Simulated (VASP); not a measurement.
**Two runs on MoTe2**

System: MoTe2 (P6₃/mmc, 6 atoms in the cell).
Method of run 1: Kohn-Sham DFT of a periodic cell, PBEsol, VASP PAW PBE potentials, recommended, no spin polarisation (VASP 6.6.1).

The structure derives from a Materials Project entry. 

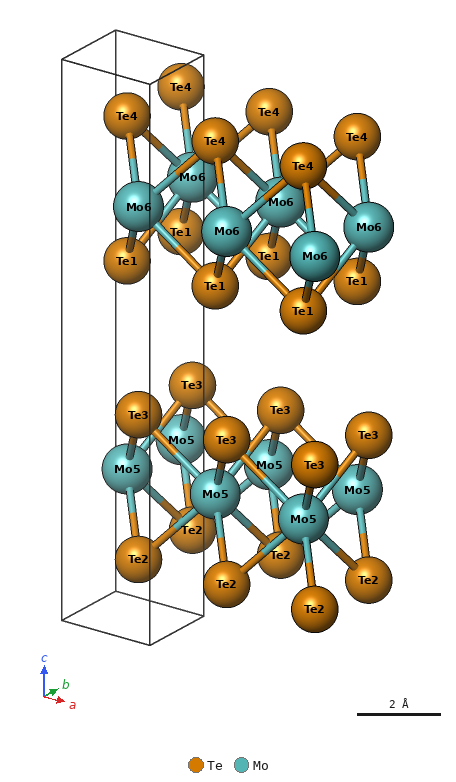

Fig. 1: The structure as given in the input (ball-and-stick view of the cell of the calculation, repeated 3 × 2 × 1, seen slightly off an axis; atoms are numbered from 1 in the order of the input). An atom can appear more than once, as a periodic image.

**INCAR, run 1**
```
ALGO     = Fast           # electronic algorithm
EDIFF    = 1E-7           # SCF threshold, eV
ENCUT    = 700            # plane-wave cutoff, eV
GGA      = PS             # functional
ISIF     = 2              # what is computed and relaxed
ISMEAR   = 0              # smearing method
LASPH    = T              # aspherical terms in the spheres
LCHARG   = F              # write CHGCAR
LREAL    = F              # projectors in reciprocal space
LWAVE    = F              # write WAVECAR
NBANDS   = 35             # bands
NELM     = 100            # most SCF steps
PREC     = Accurate       # precision mode
SIGMA    = 0.02           # smearing width, eV
```

**KPOINTS, run 1**
```
k-points
0
Gamma
  9 9 2
```

**POSCAR, run 1**
```
Te2Mo
1.0
    3.4939700000      0.0000000000      0.0000000000
   -1.7469800000      3.0258600000      0.0000000000
    0.0000000000      0.0000000000     14.0077600000
Te Mo
4 2
Direct
    0.3333300000      0.6666700000      0.6209600000
    0.6666700000      0.3333300000      0.1209600000
    0.6666700000      0.3333300000      0.3790400000
    0.3333300000      0.6666700000      0.8790400000
    0.3333300000      0.6666700000      0.2500000000
    0.6666700000      0.3333300000      0.7500000000
```

Command:
```bash
cat potpaw_PBE.64/Te/POTCAR potpaw_PBE.64/Mo_sv/POTCAR > POTCAR
mpirun -np 1 vasp_std > vasp.out
```

Hardware: 1 thread of Intel Xeon (Sapphire Rapids), 64 GiB of memory available, shared host.

**OSZICAR and lines of OUTCAR (run 1)**
```
N       E                     dE             d eps       ncg     rms          rms(c)
DAV:   1     0.466573404220E+03    0.46657E+03   -0.31146E+04  3900   0.169E+03
DAV:   2    -0.145088180114E+02   -0.48108E+03   -0.46621E+03  4207   0.357E+02
DAV:   3    -0.402158882280E+02   -0.25707E+02   -0.25111E+02  4308   0.708E+01
DAV:   4    -0.408501792627E+02   -0.63429E+00   -0.63120E+00  4077   0.109E+01
DAV:   5    -0.408640712879E+02   -0.13892E-01   -0.13889E-01  4385   0.172E+00    0.233E+01
RMM:   6    -0.398841054869E+02    0.97997E+00   -0.50040E+00  3546   0.106E+01    0.944E+00
RMM:   7    -0.396803795710E+02    0.20373E+00   -0.18509E+00  3589   0.496E+00    0.614E+00
RMM:   8    -0.394024645215E+02    0.27792E+00   -0.87069E-01  3591   0.468E+00    0.122E+00
RMM:   9    -0.393956212863E+02    0.68432E-02   -0.71005E-02  4091   0.136E+00    0.491E-01
RMM:  10    -0.393958344037E+02   -0.21312E-03   -0.14436E-02  4172   0.588E-01    0.184E-01
RMM:  11    -0.393959194085E+02   -0.85005E-04   -0.41893E-03  4070   0.318E-01    0.117E-01
RMM:  12    -0.393958769237E+02    0.42485E-04   -0.10366E-03  3922   0.185E-01    0.678E-02
RMM:  13    -0.393958575020E+02    0.19422E-04   -0.25438E-04  4510   0.793E-02    0.157E-02
RMM:  14    -0.393958600702E+02   -0.25682E-05   -0.37866E-05  4590   0.330E-02    0.967E-03
RMM:  15    -0.393958592390E+02    0.83123E-06   -0.47353E-06  4573   0.122E-02    0.629E-03
RMM:  16    -0.393958600749E+02   -0.83595E-06   -0.13641E-06  4183   0.727E-03    0.548E-03
RMM:  17    -0.393958599056E+02    0.16926E-06   -0.34328E-07  3078   0.363E-03    0.351E-03
RMM:  18    -0.393958598882E+02    0.17456E-07   -0.54236E-08  2419   0.141E-03
   1 F= -.39395860E+02 E0= -.39395860E+02  d E =-.681288E-48
[... from OUTCAR:]
  free energy    TOTEN  =       -39.39585989 eV
  energy without entropy =      -39.39585989  energy(sigma->0) =      -39.39585989
 E-fermi :   8.3166     XC(G=0): -10.6348     alpha+bet :-13.9015
  free  energy   TOTEN  =       -39.3958598882 eV
  energy  without entropy=      -39.3958598882  energy(sigma->0) =      -39.39585989
```

For run 2 the input was changed thus:
```diff
-ALGO     = Fast           # electronic algorithm
+ALGO     = Normal         # electronic algorithm
-ENCUT    = 700            # plane-wave cutoff, eV
-GGA      = PS             # functional
+ENCUT    = 520            # plane-wave cutoff, eV
+LMIXTAU  = T            
+METAGGA  = R2SCAN         # meta-GGA
```

What does this change do to the results?

The total energies belong to different methods, so their difference says nothing on which is more stable or more accurate. The gap on the mesh goes from 0.79 to 0.92 eV. The pressure goes from 0.00 to 3.42 GPa. The functional changes from PBEsol to R2SCAN. The SCF takes 35 iterations against 18. The plane waves at Γ go from 6271.0 to 4036.0. On the same kind of shared host run 2 took about 3.7 times as long.

**OSZICAR and lines of OUTCAR (run 2)**
```
N       E                     dE             d eps       ncg     rms          rms(c)
DAV:   1     0.281219482888E+03    0.28122E+03   -0.27816E+04  3972   0.138E+03
DAV:   2    -0.149567199202E+03   -0.43079E+03   -0.41769E+03  4248   0.332E+02
DAV:   3    -0.170893297607E+03   -0.21326E+02   -0.20850E+02  4241   0.650E+01
DAV:   4    -0.171342810044E+03   -0.44951E+00   -0.44731E+00  4061   0.933E+00
DAV:   5    -0.171352125763E+03   -0.93157E-02   -0.93134E-02  4377   0.142E+00    0.249E+01
DAV:   6    -0.163994295311E+03    0.73578E+01   -0.69766E+00  3648   0.199E+01    0.834E+00
DAV:   7    -0.159943204799E+03    0.40511E+01   -0.18746E+00  3954   0.729E+00    0.474E+00
[...]
DAV:  27    -0.155549042474E+03   -0.23100E-04   -0.15016E-04  3545   0.558E-02    0.593E-01
DAV:  28    -0.155549228255E+03   -0.18578E-03   -0.32776E-04  3542   0.111E-01    0.391E-01
DAV:  29    -0.155549184227E+03    0.44028E-04   -0.20711E-04  3832   0.718E-02    0.183E-01
DAV:  30    -0.155549225533E+03   -0.41306E-04   -0.58037E-05  3789   0.467E-02    0.945E-02
DAV:  31    -0.155549240009E+03   -0.14476E-04   -0.24093E-05  3900   0.276E-02    0.283E-02
DAV:  32    -0.155549239142E+03    0.86751E-06   -0.77806E-06  3787   0.188E-02    0.916E-03
DAV:  33    -0.155549243192E+03   -0.40501E-05   -0.24909E-06  3475   0.106E-02    0.330E-03
DAV:  34    -0.155549245310E+03   -0.21183E-05   -0.86401E-07  3176   0.606E-03    0.455E-03
DAV:  35    -0.155549245375E+03   -0.65103E-07   -0.30330E-07  3519   0.294E-03
   1 F= -.15554925E+03 E0= -.15554925E+03  d E =-.351146E-49
[... from OUTCAR:]
  free energy    TOTEN  =      -155.54924538 eV
  energy without entropy =     -155.54924538  energy(sigma->0) =     -155.54924538
 E-fermi :   8.3760     XC(G=0): -11.0869     alpha+bet :-13.9015
  free  energy   TOTEN  =      -155.5492453751 eV
  energy  without entropy=     -155.5492453751  energy(sigma->0) =     -155.54924538
```

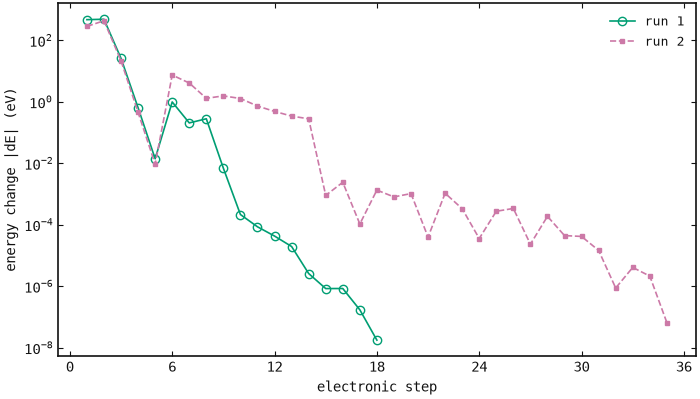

Fig. 2: Convergence of the two runs: energy change |dE| against the electronic step. Run 1 takes 18 steps in all, and run 2 takes 35.

**The two runs side by side**

```csv
quantity,run 1,run 2
outcome,converged,converged
free energy per atom (eV),−6.5660,−25.9249
gap on the mesh (eV),0.79,0.92
pressure (GPa),0.00,3.42
largest force (eV/Å),0.003,0.008
SCF iterations,18,35
irreducible k-points,50,50
plane waves at Γ,6271,4036
```

Wall time of the runs with 6 atoms in the input: PBEsol single point, 7.3 min; r2SCAN single point, 27 min. They ran on one MPI rank of Intel Xeon Platinum 8488C (Sapphire Rapids). This isn't a like-for-like benchmark. The machines were shared with other jobs.
